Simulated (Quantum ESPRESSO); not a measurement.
Run report: AsP, geometry relaxation (part 3 of 3)

Continued. System: AsP (P1, 4 atoms in the cell). Method: Kohn-Sham DFT of a periodic cell, PBEsol, GBRV 1.5 LDA, no spin polarisation (Quantum ESPRESSO 7.5); cutoff 612.26 eV, 4×4×3 k-mesh, methfessel-paxton of 0.2 eV. The structure derives from a Materials Project entry.

Geometry of the input (Å; fractional positions):
```
5.6000  -1.8978  0.0168
5.5236  1.6521  -0.0093
-0.1799  -0.0304  4.7253
P  0.0664  0.1895  0.0556
P  0.9384  0.9071  0.9492
As 0.4245  0.3109  0.6415
As 0.5707  0.5924  0.3536
```

## Output, continued
```
    -8.2781  -6.0608  -4.3212  -1.5084   0.4279   0.7397   2.3447   2.7100
     3.4449   4.2668   7.0128   7.4016   8.0271   8.7578  10.2593  10.4940

          k =-0.0089-0.4212-0.6287 (  3201 PWs)   bands (ev):

    -7.4377  -7.2696  -3.4162  -2.5201   0.7130   0.8201   1.7830   2.2452
     3.5481   3.8340   8.0748   8.1325   9.3234  10.0300  10.3105  10.4309

          k =-0.0091-0.4182-0.2116 (  3212 PWs)   bands (ev):

    -8.2592  -6.1023  -4.3064  -1.5400   0.4868   0.6521   2.3553   2.7758
     3.6042   4.2003   7.0704   7.4319   8.1314   8.4547  10.2287  10.4908

          k = 0.2566-0.4093 0.2157 (  3219 PWs)   bands (ev):

    -8.1994  -6.2206  -4.3404  -1.4736   0.4658   0.8332   2.2253   2.7250
     3.5943   4.5329   6.5354   7.7842   8.1566   9.0911  10.0198  10.4893

          k = 0.2570-0.4154-0.6185 (  3204 PWs)   bands (ev):

    -7.4232  -7.2179  -3.5706  -2.6879   0.4779   0.5909   2.2700   2.8871
     3.8619   4.2277   7.9612   8.0436   8.6017   9.1239  10.1850  10.3543

          k = 0.2568-0.4124-0.2014 (  3207 PWs)   bands (ev):

    -8.2048  -6.1467  -4.4474  -1.5320   0.3265   1.0581   2.1883   2.7809
     3.8071   4.4914   6.8186   7.7270   7.9196   8.6139  10.2071  10.4581

          k = 0.3987 0.0102 0.2238 (  3206 PWs)   bands (ev):

    -8.7384  -6.9487  -3.8914  -1.1410   0.9862   1.9826   2.2742   3.8940
     4.6798   5.0067   6.6959   6.9909   7.5058   8.1580   9.9879  10.3621

          k = 0.3992 0.0041-0.6104 (  3214 PWs)   bands (ev):

    -7.9984  -7.7200  -3.6923  -2.8213   2.7550   2.8584   3.3020   3.3631
     4.0294   4.5340   6.7963   7.1661   8.3242   8.4765   8.6142   8.7398

          k = 0.3990 0.0072-0.1933 (  3202 PWs)   bands (ev):

    -8.7575  -6.8822  -4.0047  -1.1272   1.3462   1.7319   2.2880   3.8551
     4.4711   5.0976   6.7825   6.9832   7.4149   8.2470  10.2020  10.3240

          k =-0.0277-1.2484 0.1995 (  3221 PWs)   bands (ev):

    -8.0979  -6.3304  -4.4744  -1.5836   0.3274   1.1771   2.3959   2.4860
     4.3545   4.8272   6.6694   7.1193   8.1912   8.9089  10.0229  10.4784

          k =-0.0273-1.2545-0.6348 (  3196 PWs)   bands (ev):

    -7.4123  -7.1292  -3.8006  -2.8714   0.3416   0.4514   2.7451   3.4647
     4.6170   4.6909   6.9616   7.5949   8.6096   8.8003  10.0844  10.2448

          k =-0.0275-1.2514-0.2177 (  3205 PWs)   bands (ev):

    -8.1098  -6.3359  -4.4206  -1.5866   0.3295   1.1879   2.3358   2.4381
     4.3984   4.7722   6.6424   7.1207   8.1055   8.9952   9.9399  10.4894

          k = 0.1144-0.8288 0.2076 (  3222 PWs)   bands (ev):

    -6.5877  -6.4616  -4.4042  -3.5760   0.6077   1.1062   2.1005   2.3673
     3.5802   4.0307   6.5430   6.8855   7.9887   8.2404   9.0195   9.3529

          k = 0.1149-0.8350-0.6267 (  3203 PWs)   bands (ev):

    -6.3819  -6.2421  -4.5697  -3.7237   0.5253   0.7955   1.0063   1.3619
     3.8029   4.0578   7.5096   7.8963   9.2505   9.3452  10.9252  10.9760

          k = 0.1147-0.8319-0.2095 (  3227 PWs)   bands (ev):

    -6.5633  -6.4828  -4.4162  -3.5798   0.6836   1.0393   2.1156   2.5060
     3.5432   3.8901   6.3338   6.9638   8.0928   8.4432   8.9624   9.1713

     the Fermi energy is     5.6907 ev

!    total energy              =    -110.98321588 Ry
     estimated scf accuracy    <          1.8E-10 Ry
     smearing contrib. (-TS)   =       0.00000095 Ry
     internal energy E=F+TS    =    -110.98321683 Ry

     convergence has been achieved in   5 iterations

     Forces acting on atoms (cartesian axes, Ry/au):

     atom    1 type  1   force =    -0.00004278    0.00022186   -0.00001747
     atom    2 type  1   force =    -0.00008844   -0.00020068   -0.00005778
     atom    3 type  2   force =     0.00009489   -0.00020730    0.00004452
     atom    4 type  2   force =     0.00003633    0.00018612    0.00003074

     Total force =     0.000440     Total SCF correction =     0.000020

     Damped Dynamics: convergence achieved in  19 steps

     End of damped dynamics calculation

     Final energy =    -110.9832158785 Ry

Begin final coordinates
     new unit-cell volume =    629.26580 a.u.^3 (    93.24757 Ang^3 )
     density =      3.77154 g/cm^3

CELL_PARAMETERS (angstrom)
   5.599970940  -1.897771320   0.016772580
   5.523590790   1.652086740  -0.009292400
  -0.179889780  -0.030439290   4.725319450

ATOMIC_POSITIONS (angstrom)
P                1.0498142377        0.0116064181        0.3529257902
P                9.8956642584       -0.2877358822        4.3799493652
As               4.2766089888       -0.1740476428        2.7840987296
As               6.6652563590       -0.1020706141        1.9486253750
End final coordinates

=------------------------------------------------------------------------------=
   JOB DONE.
=------------------------------------------------------------------------------=
```

## Trajectory as extended XYZ (Å, eV, eV/Å), 20 frames, from step=0 to step=19
```
4
Lattice="5.6000 -1.8978 0.0168 5.5236 1.6521 -0.0093 -0.1799 -0.0304 4.7253" Properties=species:S:1:pos:R:3:forces:R:3 step=0 energy=-1509.10673
P     1.4084    0.1854    0.2620   -1.1288  -1.5140  -0.8567
P    10.0947   -0.3110    4.4928    0.5690  -0.5915   0.0115
As    3.9794   -0.3115    3.0357    0.2819   0.7488  -0.8716
As    6.4048   -0.1151    1.6751    0.2779   1.3566   1.7169
4
Lattice="5.6000 -1.8978 0.0168 5.5236 1.6521 -0.0093 -0.1799 -0.0304 4.7253" Properties=species:S:1:pos:R:3:forces:R:3 step=1 energy=-1509.20124
P     1.3982    0.1717    0.2543   -1.1660  -1.2591  -0.6159
P    10.0999   -0.3163    4.4929    0.4596  -0.4784  -0.0742
As    3.9819   -0.3047    3.0279    0.3352   0.6746  -0.8014
As    6.4073   -0.1028    1.6906    0.3713   1.0629   1.4915
4
Lattice="5.6000 -1.8978 0.0168 5.5236 1.6521 -0.0093 -0.1799 -0.0304 4.7253" Properties=species:S:1:pos:R:3:forces:R:3 step=2 energy=-1509.48693
P     1.3389    0.1181    0.2322   -0.8702  -0.4865   0.1285
P    10.1188   -0.3361    4.4861   -0.1931  -0.0770  -0.3334
As    4.0005   -0.2738    2.9905    0.5431   0.3766  -0.5902
As    6.4291   -0.0604    1.7567    0.5202   0.1870   0.7951
4
Lattice="5.6000 -1.8978 0.0168 5.5236 1.6521 -0.0093 -0.1799 -0.0304 4.7253" Properties=species:S:1:pos:R:3:forces:R:3 step=3 energy=-1509.63347
P     1.2401    0.0438    0.2180    0.3423   0.2881   0.9043
P    10.1268   -0.3584    4.4632   -1.4133   0.3373  -0.5037
As    4.0450   -0.2262    2.9261    0.7206  -0.0413  -0.3543
As    6.4754   -0.0115    1.8583    0.3504  -0.5840  -0.0463
4
Lattice="5.6000 -1.8978 0.0168 5.5236 1.6521 -0.0093 -0.1799 -0.0304 4.7253" Properties=species:S:1:pos:R:3:forces:R:3 step=4 energy=-1509.73927
P     1.2442    0.0411    0.2422   -0.3172   0.2442   0.6972
P    10.0815   -0.3515    4.4459   -0.5785   0.3406  -0.2482
As    4.0723   -0.2216    2.9066    0.5224  -0.0414  -0.4321
As    6.4893   -0.0203    1.8709    0.3733  -0.5433  -0.0168
4
Lattice="5.6000 -1.8978 0.0168 5.5236 1.6521 -0.0093 -0.1799 -0.0304 4.7253" Properties=species:S:1:pos:R:3:forces:R:3 step=5 energy=-1509.86524
P     1.2092    0.0189    0.2872   -0.6524   0.3406   0.5014
P    10.0105   -0.3398    4.4114    0.0571   0.3517  -0.0348
As    4.1364   -0.2019    2.8463    0.2453  -0.1199  -0.3119
As    6.5311   -0.0294    1.9207    0.3500  -0.5723  -0.1546
4
Lattice="5.6000 -1.8978 0.0168 5.5236 1.6521 -0.0093 -0.1799 -0.0304 4.7253" Properties=species:S:1:pos:R:3:forces:R:3 step=6 energy=-1509.94590
P     1.1415   -0.0006    0.3626   -0.7179   0.3545   0.0850
P     9.9177   -0.3124    4.3654    0.4853   0.1865  -0.0099
As    4.2297   -0.1799    2.7541   -0.1050  -0.1109   0.1781
As    6.5984   -0.0594    1.9835    0.3376  -0.4300  -0.2532
4
Lattice="5.6000 -1.8978 0.0168 5.5236 1.6521 -0.0093 -0.1799 -0.0304 4.7253" Properties=species:S:1:pos:R:3:forces:R:3 step=7 energy=-1509.96905
P     1.1308    0.0111    0.3687   -0.5877   0.1881  -0.0302
P     9.9224   -0.3054    4.3647    0.3742   0.1030   0.0127
As    4.2287   -0.1848    2.7582   -0.0238  -0.0315   0.1526
As    6.6054   -0.0732    1.9740    0.2372  -0.2597  -0.1352
4
Lattice="5.6000 -1.8978 0.0168 5.5236 1.6521 -0.0093 -0.1799 -0.0304 4.7253" Properties=species:S:1:pos:R:3:forces:R:3 step=8 energy=-1509.99180
P     1.0973    0.0246    0.3746   -0.1806  -0.0539  -0.1343
P     9.9335   -0.2953    4.3618    0.0175   0.0002   0.0490
As    4.2331   -0.1877    2.7626    0.1172   0.0529   0.1224
As    6.6235   -0.0938    1.9666    0.0459   0.0007  -0.0370
4
Lattice="5.6000 -1.8978 0.0168 5.5236 1.6521 -0.0093 -0.1799 -0.0304 4.7253" Properties=species:S:1:pos:R:3:forces:R:3 step=9 energy=-1509.99312
P     1.0605    0.0219    0.3711    0.2349  -0.0780  -0.0328
P     9.9356   -0.2909    4.3593   -0.3322  -0.0104   0.0582
As    4.2495   -0.1815    2.7650    0.1433   0.0323   0.0980
As    6.6418   -0.1017    1.9702   -0.0460   0.0560  -0.1234
4
Lattice="5.6000 -1.8978 0.0168 5.5236 1.6521 -0.0093 -0.1799 -0.0304 4.7253" Properties=species:S:1:pos:R:3:forces:R:3 step=10 energy=-1509.99516
P     1.0660    0.0215    0.3713    0.1467  -0.0665  -0.0498
P     9.9331   -0.2915    4.3600   -0.2497  -0.0070   0.0612
As    4.2489   -0.1819    2.7652    0.1225   0.0316   0.0954
As    6.6394   -0.1003    1.9692   -0.0195   0.0419  -0.1068
4
Lattice="5.6000 -1.8978 0.0168 5.5236 1.6521 -0.0093 -0.1799 -0.0304 4.7253" Properties=species:S:1:pos:R:3:forces:R:3 step=11 energy=-1509.99823
P     1.0720    0.0195    0.3693    0.0120  -0.0393  -0.0635
P     9.9260   -0.2919    4.3626   -0.1124  -0.0003   0.0657
As    4.2519   -0.1812    2.7683    0.0653   0.0238   0.0700
As    6.6374   -0.0986    1.9654    0.0351   0.0159  -0.0722
4
Lattice="5.6000 -1.8978 0.0168 5.5236 1.6521 -0.0093 -0.1799 -0.0304 4.7253" Properties=species:S:1:pos:R:3:forces:R:3 step=12 energy=-1510.00043
P     1.0711    0.0165    0.3655   -0.0691  -0.0133  -0.0615
P     9.9164   -0.2911    4.3666   -0.0109   0.0029   0.0650
As    4.2597   -0.1791    2.7734    0.0010   0.0112   0.0327
As    6.6401   -0.0986    1.9601    0.0790  -0.0008  -0.0362
4
Lattice="5.6000 -1.8978 0.0168 5.5236 1.6521 -0.0093 -0.1799 -0.0304 4.7253" Properties=species:S:1:pos:R:3:forces:R:3 step=13 energy=-1510.00220
P     1.0628    0.0127    0.3597   -0.0841   0.0085  -0.0413
P     9.9048   -0.2891    4.3721    0.0409   0.0022   0.0536
As    4.2713   -0.1755    2.7803   -0.0528  -0.0049  -0.0091
As    6.6485   -0.1003    1.9535    0.0961  -0.0058  -0.0032
4
Lattice="5.6000 -1.8978 0.0168 5.5236 1.6521 -0.0093 -0.1799 -0.0304 4.7253" Properties=species:S:1:pos:R:3:forces:R:3 step=14 energy=-1510.00319
P     1.0470    0.0092    0.3526   -0.0036   0.0182   0.0005
P     9.8936   -0.2863    4.3791    0.0092  -0.0041   0.0209
As    4.2832   -0.1715    2.7869   -0.0602  -0.0190  -0.0352
As    6.6634   -0.1036    1.9469    0.0546   0.0048   0.0138
4
Lattice="5.6000 -1.8978 0.0168 5.5236 1.6521 -0.0093 -0.1799 -0.0304 4.7253" Properties=species:S:1:pos:R:3:forces:R:3 step=15 energy=-1510.00331
P     1.0478    0.0097    0.3531    0.0001   0.0151  -0.0015
P     9.8948   -0.2865    4.3788    0.0019  -0.0046   0.0190
As    4.2816   -0.1720    2.7861   -0.0486  -0.0162  -0.0278
As    6.6631   -0.1034    1.9476    0.0467   0.0057   0.0104
4
Lattice="5.6000 -1.8978 0.0168 5.5236 1.6521 -0.0093 -0.1799 -0.0304 4.7253" Properties=species:S:1:pos:R:3:forces:R:3 step=16 energy=-1510.00352
P     1.0493    0.0109    0.3536    0.0084   0.0083  -0.0033
P     9.8967   -0.2871    4.3789   -0.0128  -0.0059   0.0073
As    4.2777   -0.1732    2.7843   -0.0135  -0.0091  -0.0066
As    6.6635   -0.1028    1.9488    0.0180   0.0067   0.0025
4
Lattice="5.6000 -1.8978 0.0168 5.5236 1.6521 -0.0093 -0.1799 -0.0304 4.7253" Properties=species:S:1:pos:R:3:forces:R:3 step=17 energy=-1510.00353
P     1.0507    0.0121    0.3531    0.0019   0.0032  -0.0015
P     9.8965   -0.2879    4.3803   -0.0088  -0.0064  -0.0110
As    4.2743   -0.1746    2.7831    0.0241  -0.0017   0.0152
As    6.6658   -0.1018    1.9491   -0.0173   0.0049  -0.0026
4
Lattice="5.6000 -1.8978 0.0168 5.5236 1.6521 -0.0093 -0.1799 -0.0304 4.7253" Properties=species:S:1:pos:R:3:forces:R:3 step=18 energy=-1510.00356
P     1.0504    0.0118    0.3531    0.0016   0.0044  -0.0014
P     9.8963   -0.2878    4.3802   -0.0073  -0.0061  -0.0073
As    4.2751   -0.1743    2.7834    0.0157  -0.0032   0.0100
As    6.6655   -0.1020    1.9489   -0.0100   0.0050  -0.0013
4
Lattice="5.6000 -1.8978 0.0168 5.5236 1.6521 -0.0093 -0.1799 -0.0304 4.7253" Properties=species:S:1:pos:R:3:forces:R:3 step=19 energy=-1510.00358
P     1.0498    0.0116    0.3529   -0.0011   0.0057  -0.0004
P     9.8957   -0.2877    4.3799   -0.0023  -0.0052  -0.0015
As    4.2766   -0.1740    2.7841    0.0024  -0.0053   0.0011
As    6.6653   -0.1021    1.9486    0.0009   0.0048   0.0008
```

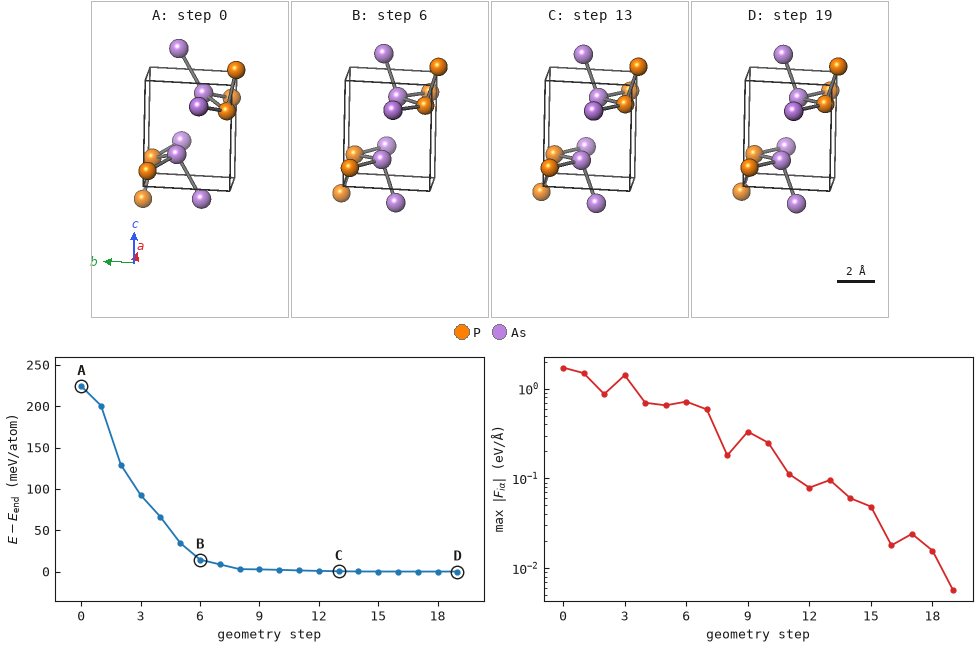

Fig. 1: Frames of the relaxation (ball-and-stick view of the reduced cell, with bonded neighbours outside it, seen at an oblique angle) above the curves, on which the letters mark them (steps are counted from 0).

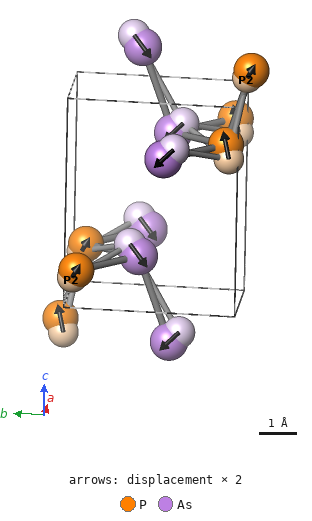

Fig. 2: Start (faint) and end (solid) with the displacements as black arrows, magnified 2 times (ball-and-stick view of the reduced cell, with bonded neighbours outside it, seen at an oblique angle). Over 19 geometry steps the energy falls by 224 meV per atom. Largest force component: 1.7 eV/Å at the start, 0.0057 eV/Å at the end. The largest moves, 0.41 Å, are those of P1 and As3. By element the largest moves are As 0.41 Å, P 0.41 Å. The lattice vectors keep their values. Among the contacts that change: As3–As4 2.788 → 2.532 Å, P1–As4 2.206 → 2.382 Å, P1–P2 2.323 → 2.213 Å, P2–As3 2.286 → 2.388 Å. Among the angles that change: P2–P1–As4 80.9° → 104.1°, P1–As4–As3 121.5° → 101.9°, P1–As4–As3 119.7° → 101.0°. The space group (tolerance 0.01 Å) goes from P1 (No. 1) to P-1 (No. 2). (Atoms are counted from 1 in the order of the input.)

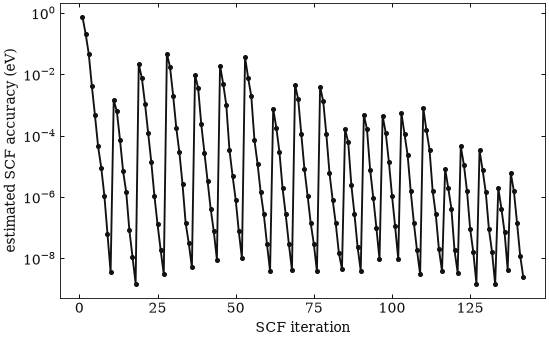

Fig. 3: Convergence of the self-consistent field: estimated SCF accuracy against the iteration. The field takes 142 iterations in all.

The PBEsol relaxation behind this (4 atoms in its input) took 5 min (wall time) on one thread of AMD EPYC 9R45 (Zen 5). Command: `OMP_NUM_THREADS=1 pw.x -in pw.in > pw.out`. The host was shared with other jobs, which can slow a run.
